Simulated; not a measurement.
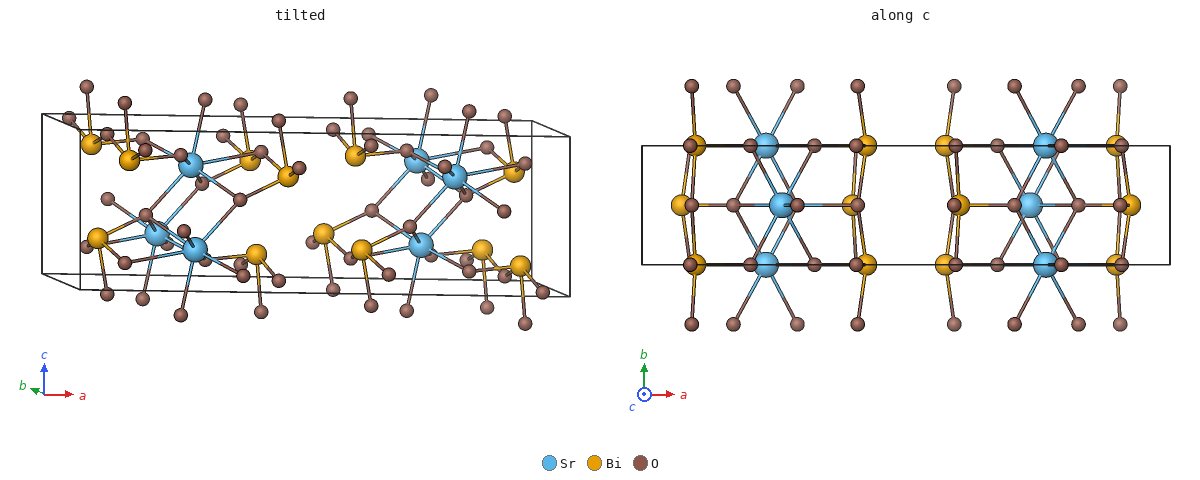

The image is a ball-and-stick drawing of a crystal, viewed slightly off an axis and along the c axis. The conventional unit cell is outlined; an atom on or near a face, edge or corner is repeated at each equivalent position. Some atoms of the next cells are drawn as well.

SrBi2O4, space group C2/m (No. 12), a = 19.223 Å, b = 4.328 Å, c = 5.990 Å, α = 90.00°, β = 93.54°, γ = 90.00°. The cell started as a structure listed in the Materials Project. Earlier steps of the study may have refined or changed the cell and positions. It was run through an electronic-structure code as a DFT input.

This one geometry was computed with an electronic-structure code (DFT, plane waves, PAW) at five levels of theory: PBE, r2SCAN, HSE06, PBE with spin-orbit coupling and PBE0.

### Which level gives the highest pressure at this volume, and what does that say about its equilibrium volume?

Highest: PBE (4.6 GPa) and PBE with spin-orbit coupling (4.7 GPa), which points to the largest equilibrium volume. Lowest, with the smallest volume: HSE06 (0.2 GPa) and PBE0 (0.1 GPa). Levels within 0.5 GPa of each other can't be told apart.

### How does the band gap change with the level of theory?

PBE with spin-orbit coupling: a gap of 2.52 eV, indirect; PBE: a gap of 2.67 eV, indirect; r2SCAN: a gap of 3.11 eV, indirect; HSE06: a gap of 3.73 eV, indirect; PBE0: a gap of 4.42 eV, indirect.

### Collect the results in a table.

| level | cutoff (eV) | k-mesh of the run's cell | gap (eV) | pressure (GPa) |
| --- | --- | --- | --- | --- |
| PBE | 420 | 6×6×4 | 2.67 | 4.6 |
| r2SCAN | 500 | 6×6×4 | 3.11 | 1.1 |
| HSE06 | 420 | 4×4×4 | 3.73 | 0.2 |
| PBE with spin-orbit coupling | 420 | 6×6×4 | 2.52 | 4.7 |
| PBE0 | 420 | 4×4×4 | 4.42 | 0.1 |

Gaps are taken on the k-mesh or band path of each run.

Time and hardware: 5 timed runs behind this (inputs of 14 atoms) needed 39 s to 4.8 min of wall time each (median 82 s), on one NVIDIA H100 GPU, with 2 threads of AMD EPYC 7R13 (Zen 3). Among them: r2SCAN single point, 39 s; PBE band structure, 55 s; PBE0 single point, 4.5 min; HSE06 single point, 4.8 min. The times give a sense of scale, and aren't a controlled comparison. The hosts were shared with other jobs. The program was a development build.
